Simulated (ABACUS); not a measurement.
Single-point calculation of Co (part 2 of 2)

Continued. System: Co (P-3m1, 2 atoms in the cell). Method: Kohn-Sham DFT of a periodic cell, PBE, PseudoDojo NC SR 0.4.1 PBE standard, spin-polarised (ABACUS 3.10.1); cutoff 1319.75 eV, 12×12×7 k-mesh, fermi-dirac of 0.05 eV, collinear spins. The structure derives from a Materials Project entry.

Geometry of the input (Å; fractional positions):
```
2.4874  0.0000  0.0000
-1.2437  2.1541  0.0000
0.0000  0.0000  4.0633
Co 0.3333  0.6667  0.7401
Co 0.6667  0.3333  0.2599
```

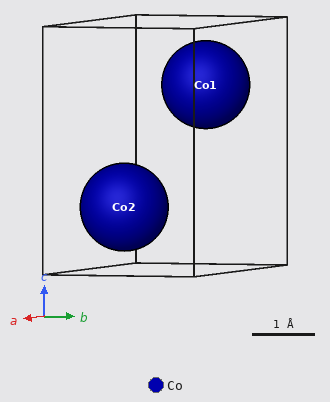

Figure 1. The input geometry (spheres-only view of the cell of the calculation, seen at an oblique angle; atoms are numbered from 1 in the order of the input).

## Output, continued
```
 PW ALGORITHM --------------- ION=   1  ELEC=   4--------------------------------
          total magnetism (Bohr mag/cell) = 3.30861518726
       absolute magnetism (Bohr mag/cell) = 3.66303677923
                        nelec for spin up = 18.6543075936
                      nelec for spin down = 15.3456924064

 Density error is 8.50743518248e-05
                          Error Threshold = 9.71439943125e-07
----------------------------------------------------------
     Energy           Rydberg                 eV
----------------------------------------------------------
 E_KohnSham     -612.1466396216      -8328.6823104062
 E_Harris       -612.1801312862      -8329.1379878808
 E_Fermi        1.4082681446         19.1604710785
----------------------------------------------------------

 PW ALGORITHM --------------- ION=   1  ELEC=   5--------------------------------
          total magnetism (Bohr mag/cell) = 3.30492436311
       absolute magnetism (Bohr mag/cell) = 3.66441561264
                        nelec for spin up = 18.6524621816
                      nelec for spin down = 15.3475378184

 Density error is 1.39007665242e-05
                          Error Threshold = 2.50218681838e-07
----------------------------------------------------------
     Energy           Rydberg                 eV
----------------------------------------------------------
 E_KohnSham     -612.1466479422      -8328.6824236144
 E_Harris       -612.1379592150      -8328.5642074160
 E_Fermi        1.4077806956         19.1538389944
----------------------------------------------------------

 PW ALGORITHM --------------- ION=   1  ELEC=   6--------------------------------
          total magnetism (Bohr mag/cell) = 3.30653960992
       absolute magnetism (Bohr mag/cell) = 3.66401984997
                        nelec for spin up = 18.653269805
                      nelec for spin down = 15.346730195

 Density error is 5.58006183579e-07
                          Error Threshold = 4.08846074241e-08
----------------------------------------------------------
     Energy           Rydberg                 eV
----------------------------------------------------------
 E_KohnSham     -612.1466492373      -8328.6824412348
 E_Harris       -612.1465017636      -8328.6804347519
 E_Fermi        1.4079029462         19.1555022998
----------------------------------------------------------

 PW ALGORITHM --------------- ION=   1  ELEC=   7--------------------------------
          total magnetism (Bohr mag/cell) = 3.30632979639
       absolute magnetism (Bohr mag/cell) = 3.66374763343
                        nelec for spin up = 18.6531648982
                      nelec for spin down = 15.3468351018

 Density error is 1.32984800722e-07
                          Error Threshold = 1.64119465758e-09
----------------------------------------------------------
     Energy           Rydberg                 eV
----------------------------------------------------------
 E_KohnSham     -612.1466493222      -8328.6824423902
 E_Harris       -612.1479649594      -8328.7003425525
 E_Fermi        1.4078987276         19.1554449023
----------------------------------------------------------

 PW ALGORITHM --------------- ION=   1  ELEC=   8--------------------------------
          total magnetism (Bohr mag/cell) = 3.30627877947
       absolute magnetism (Bohr mag/cell) = 3.66376689545
                        nelec for spin up = 18.6531393897
                      nelec for spin down = 15.3468606103

 Density error is 1.43689071684e-08
                          Error Threshold = 3.91131766829e-10
----------------------------------------------------------
     Energy           Rydberg                 eV
----------------------------------------------------------
 E_KohnSham     -612.1466493415      -8328.6824426519
 E_Harris       -612.1470921263      -8328.6884670485
 E_Fermi        1.4078800171         19.1551903331
----------------------------------------------------------

 PW ALGORITHM --------------- ION=   1  ELEC=   9--------------------------------
          total magnetism (Bohr mag/cell) = 3.30637790006
       absolute magnetism (Bohr mag/cell) = 3.66380681522
                        nelec for spin up = 18.65318895
                      nelec for spin down = 15.34681105

 Density error is 1.38371889059e-09
                          Error Threshold = 4.22614916718e-11
----------------------------------------------------------
     Energy           Rydberg                 eV
----------------------------------------------------------
 E_KohnSham     -612.1466493437      -8328.6824426828
 E_KS(sigma->0) -612.1461279869      -8328.6753492588
 E_Harris       -612.1468841895      -8328.6856379229
 E_band         -34.8964561463       -474.7906435962
 E_one_elec     -253.0175475708      -3442.4803409493
 E_Hartree      151.1121099726       2055.9857324303
 E_xc           -112.1597259699      -1526.0113593091
 E_Ewald        -398.0804430619      -5416.1622880067
 E_entropy(-TS) -0.0010427137        -0.0141868479
 E_descf        0.0000000000         0.0000000000
 E_exx          0.0000000000         0.0000000000
 E_Fermi        1.4078785466         19.1551703251
----------------------------------------------------------

 charge density convergence is achieved
 final etot is -8328.6824427 eV
 EFERMI = 19.155170325 eV
The vacuum level is 18.978767809 eV

 STATE ENERGY(eV) AND OCCUPATIONS    NSPIN == 2
SPIN UP :
 1/112 kpoint (Cartesian) = 0.0000 0.0000 0.0000 (588 pws)
       1       -76.8855    0.000992063
       2       -76.8286    0.000992063
       3       -40.3532    0.000992063
       4       -40.0664    0.000992063
       5       -40.0664    0.000992063
       6       -40.0277    0.000992063
       7       -40.0188    0.000992063
       8       -40.0188    0.000992063
       9        10.1510    0.000992063
      10        13.8847    0.000992063
      11        16.3817    0.000992063
      12        16.4369    0.000992063
      13        16.4369    0.000992063
      14        16.7366    0.000992063
      15        16.7366    0.000992063
      16        17.1441    0.000992063
      17        17.1441    0.000992063
      18        18.2204    0.000992063
      19        18.2204    0.000992063
      20        18.8959    0.000986538
      21        25.2028    2.93315e-56
      22        41.0348        0.00000
      23        43.6898        0.00000

 2/112 kpoint (Cartesian) = -0.033503 0.019343 0.0000 (598 pws)
       1       -76.8823     0.00595238
       2       -76.8271     0.00595238
       3       -40.3462     0.00595238
       4       -40.0832     0.00595238
       5       -40.0716     0.00595238
       6       -40.0353     0.00595238
       7       -40.0297     0.00595238
       8       -40.0215     0.00595238
       9        10.3956     0.00595238
      10        14.0331     0.00595238
      11        16.1865     0.00595238
      12        16.5499     0.00595238
      13        16.5916     0.00595238
      14        16.6863     0.00595238
      15        16.8278     0.00595238
      16        16.9936     0.00595238
      17        17.0861     0.00595238
      18        17.4392     0.00595238
      19        18.2492     0.00595238
      20        19.9956    2.98394e-10
      21        25.2486    7.03946e-56
      22        39.2038        0.00000
      23        41.5259        0.00000

 3/112 kpoint (Cartesian) = -0.067005 0.038686 0.0000 (594 pws)
       1       -76.8732     0.00595238
       2       -76.8231     0.00595238
       3       -40.3265     0.00595238
       4       -40.1281     0.00595238
       5       -40.0855     0.00595238
       6       -40.0799     0.00595238
       7       -40.0373     0.00595238
       8       -40.0292     0.00595238
       9        11.1022     0.00595238
      10        14.3994     0.00595238
      11        15.8970     0.00595238
      12        16.2724     0.00595238
      13        16.5216     0.00595238
      14        16.8205     0.00595238
      15        16.8972     0.00595238
      16        16.9151     0.00595238
      17        17.0788     0.00595238
      18        17.1635     0.00595238
      19        18.3102     0.00595238
      20        21.5808    5.07786e-24
      21        25.4067    2.98145e-57
      22        35.4168        0.00000
      23        39.1748        0.00000

 4/112 kpoint (Cartesian) = -0.10051 0.058028 0.0000 (587 pws)
       1       -76.8603     0.00595238
       2       -76.8180     0.00595238
       3       -40.2976     0.00595238
       4       -40.1889     0.00595238
       5       -40.1391     0.00595238
       6       -40.1040     0.00595238
       7       -40.0513     0.00595238
       8       -40.0401     0.00595238
       9        12.1681     0.00595238
      10        14.6872     0.00595238
      11        15.4692     0.00595238
      12        15.8315     0.00595238
      13        16.4180     0.00595238
      14        16.6617     0.00595238
      15        16.8645     0.00595238
      16        17.3396     0.00595238
      17        17.3474     0.00595238
      18        17.5590     0.00595238
      19        18.3679     0.00595238
      20        23.3673    1.54424e-39
      21        25.7117    6.68485e-60
      22        31.7128        0.00000
      23        37.1095        0.00000

 5/112 kpoint (Cartesian) = -0.13401 0.077371 0.0000 (578 pws)
       1       -76.8466     0.00595238
       2       -76.8139     0.00595238
       3       -40.2687     0.00595238
       4       -40.2484     0.00595238
       5       -40.1936     0.00595238
       6       -40.1221     0.00595238
       7       -40.0706     0.00595238
       8       -40.0515     0.00595238
       9        13.3177     0.00595238
      10        14.6069     0.00595238
      11        14.9809     0.00595238
      12        15.9299     0.00595238
      13        16.4778     0.00595238
      14        16.5517     0.00595238
      15        16.6789     0.00595238
      16        17.8422     0.00595238
      17        17.9993     0.00595238
      18        18.0398     0.00595238
      19        18.4100     0.00595238
      20        25.3102    2.05375e-56
      21        25.8697    2.83775e-61
      22        28.7790    1.52494e-86
      23        35.4682        0.00000

 6/112 kpoint (Cartesian) = -0.16751 0.096714 0.0000 (575 pws)
       1       -76.8353     0.00595238
       2       -76.8120     0.00595238
       3       -40.2962     0.00595238
       4       -40.2602     0.00595238
       5       -40.2095     0.00595238
       6       -40.1351     0.00595238
       7       -40.0916     0.00595238
       8       -40.0599     0.00595238
       9        14.0442     0.00595238
      10        14.4144     0.00595238
      11        14.6788     0.00595238
      12        16.3112     0.00595238
      13        16.3503     0.00595238
      14        16.5465     0.00595238
      15        16.7680     0.00595238
      16        18.2169     0.00595238
      17        18.3313     0.00595238
      18        18.4621     0.00595238
      19        19.1826     0.00218091
      20        24.1366    3.21303e-46
      21        27.3016    1.03604e-73
      22        28.5857    7.27852e-85
      23        33.2123        0.00000

[... levels at 218 further k points ...]

------------------------------------------------------------------------------------------
 TOTAL-FORCE (eV/Angstrom)
------------------------------------------------------------------------------------------
                       Co1         0.0000000000         0.0000000000         0.4895780040
                       Co2         0.0000000000         0.0000000000        -0.4895780040
------------------------------------------------------------------------------------------

----------------------------------------------------------------
 TOTAL-STRESS (KBAR)
----------------------------------------------------------------
        21.3937998112        -0.0000000000        -0.0000000000
         0.0000000000        21.3937998111         0.0000000000
         0.0000000000        -0.0000000000        -6.8659254725
----------------------------------------------------------------
 TOTAL-PRESSURE: 11.973891 KBAR

 --------------------------------------------
 !FINAL_ETOT_IS -8328.6824426827824936 eV
 --------------------------------------------
```

## Standard output
```
ABACUS v3.10.1

               Atomic-orbital Based Ab-initio Computation at UStc

%%%%%%%%%%%%%%%%%%%%%%%%%%%%%%%%%%%%%%%%%%%%%%%%%%%%%%%%%%%%%%%%%%%%%%%%%%%%%%%%%%%%%%%%%%%%%%%%%%%%%%%%%
 Warning: the number of valence electrons in pseudopotential > 9 for Co: [Ar] 3d7 4s2
 Pseudopotentials with additional electrons can yield (more) accurate outcomes, but may be less efficient.
 If you're confident that your chosen pseudopotential is appropriate, you can safely ignore this warning.
%%%%%%%%%%%%%%%%%%%%%%%%%%%%%%%%%%%%%%%%%%%%%%%%%%%%%%%%%%%%%%%%%%%%%%%%%%%%%%%%%%%%%%%%%%%%%%%%%%%%%%%%%

 UNIFORM GRID DIM        : 30 * 30 * 50
 UNIFORM GRID DIM(BIG)   : 30 * 30 * 50
 ---------------------------------------------------------
 Self-consistent calculations for electrons
 ---------------------------------------------------------
 SPIN    KPOINTS         PROCESSORS  THREADS
 2       224             4           4
 ---------------------------------------------------------
 Use plane wave basis
 ---------------------------------------------------------
 ELEMENT NATOM       XC
 Co      2
 ---------------------------------------------------------
 Initial plane wave basis and FFT box
 ---------------------------------------------------------
 -------------------------------------------
 SELF-CONSISTENT :
 -------------------------------------------
 START CHARGE      : atomic
 ITER      TMAG       AMAG        ETOT/eV          EDIFF/eV         DRHO
 DA1      3.31e+00   3.38e+00  -8.32853431e+03   0.00000000e+00   3.6911e-02
 DA2      3.25e+00   3.63e+00  -8.32867779e+03  -1.43475760e-01   8.6610e-03
 DA3      3.30e+00   3.65e+00  -8.32868181e+03  -4.02472214e-03   3.3029e-04
 DA4      3.31e+00   3.66e+00  -8.32868231e+03  -4.96706270e-04   8.5074e-05
 DA5      3.30e+00   3.66e+00  -8.32868242e+03  -1.13208148e-04   1.3901e-05
 DA6      3.31e+00   3.66e+00  -8.32868244e+03  -1.76204114e-05   5.5801e-07
 DA7      3.31e+00   3.66e+00  -8.32868244e+03  -1.15537697e-06   1.3298e-07
 DA8      3.31e+00   3.66e+00  -8.32868244e+03  -2.61773893e-07   1.4369e-08
 DA9      3.31e+00   3.66e+00  -8.32868244e+03  -3.08383279e-08   1.3837e-09
----------------------------------------------------------------
 TOTAL-STRESS (KBAR)
----------------------------------------------------------------
        21.3937998112        -0.0000000000        -0.0000000000
         0.0000000000        21.3937998111         0.0000000000
         0.0000000000        -0.0000000000        -6.8659254725
----------------------------------------------------------------
 TOTAL-PRESSURE: 11.973891 KBAR
```

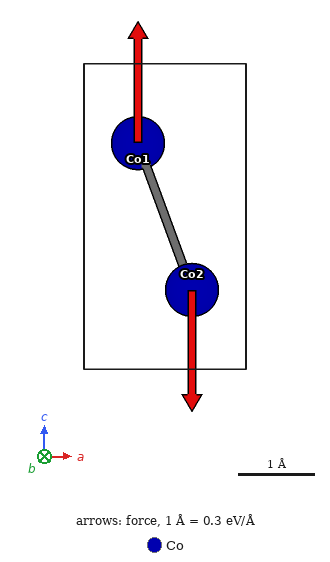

Figure 2. Forces on the atoms as red arrows (ball-and-stick view of the cell of the calculation, along the b axis; atoms are numbered from 1 in the order of the input). The largest act on Co1, Co2 (0.49 eV/Å). The geometry is not a stationary point of this energy.

## Results in brief

```tsv
quantity	value
outcome	converged
space group (tolerance 0.01 Å)	P-3m1 (164)
electrons treated	34
free energy	−8328.6824 eV
Fermi energy	19.155 eV
gap on the k-point mesh	none (metallic)
net moment of the cell	3.31 μB
integrated absolute moment	3.66 μB
pressure	1.20 GPa
largest force (length of the vector)	0.490 eV/Å
```

Hardware: 4 MPI ranks of Intel Xeon 6975P-C (Granite Rapids). The host was shared with other jobs.
